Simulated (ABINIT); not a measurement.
System: Al₂O₃, space group P-6m2, 5 atoms in the cell.

```cif
data_structure
_symmetry_space_group_name_H-M 'P-6m2'
_symmetry_Int_Tables_number 187
_cell_length_a 2.8843
_cell_length_b 2.8843
_cell_length_c 9.3368
_cell_angle_alpha 90.000
_cell_angle_beta 90.000
_cell_angle_gamma 120.000
_cell_volume 67.27
loop_
_atom_site_label
_atom_site_type_symbol
_atom_site_symmetry_multiplicity
_atom_site_Wyckoff_symbol
_atom_site_fract_x
_atom_site_fract_y
_atom_site_fract_z
_atom_site_occupancy
Al1 Al 2 g 0.00000 0.00000 0.85001 1
O1 O 2 h 0.33333 0.66667 0.77768 1
O2 O 1 e 0.66667 0.33333 0.00000 1
```

Method: LDA, JTH PAW LDA v2.0, no spin polarisation, no spin-orbit coupling, 11×11×3 k mesh, 626 eV cutoff (ABINIT 10.8.3 (patched build)).

What does the calculation give for the electronic structure? The path is Γ–M–K–Γ–A–L–H–A.

The bands leave a gap. The gap along this path is 4.73 eV and indirect, from the valence-band top between K and Γ to the conduction-band bottom at Γ; the smallest direct gap is 4.99 eV, at Γ. At H the top valence band lies only 0.02 eV lower. The top valence band spans 0.6 eV and the lowest conduction band 4.6 eV. The direct gaps are 8.21 eV at L, 9.29 eV at K and 9.26 eV at H.

LDA, GGA and most meta-GGA functionals understate gaps. The cell is at −7 GPa in this functional. The usual form of Al2O3 is corundum.

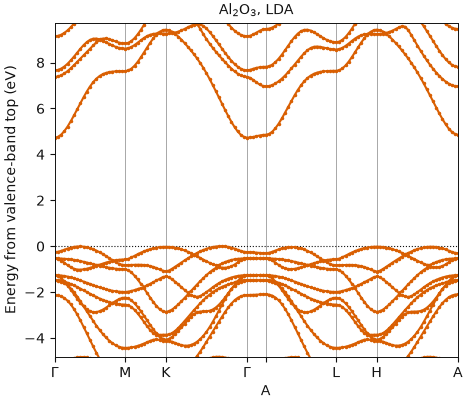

Band structure. Energies are counted from the top of the valence band. The path runs straight from each named point to the next.

The LDA band structure behind this (5 atoms in its input) needed 3.8 min of wall time on one thread of Intel Xeon Platinum 8259CL (Skylake/Cascade Lake). Launch command: `abinit run.abi > log 2>&1`. The host was shared with other jobs, which can slow a run.
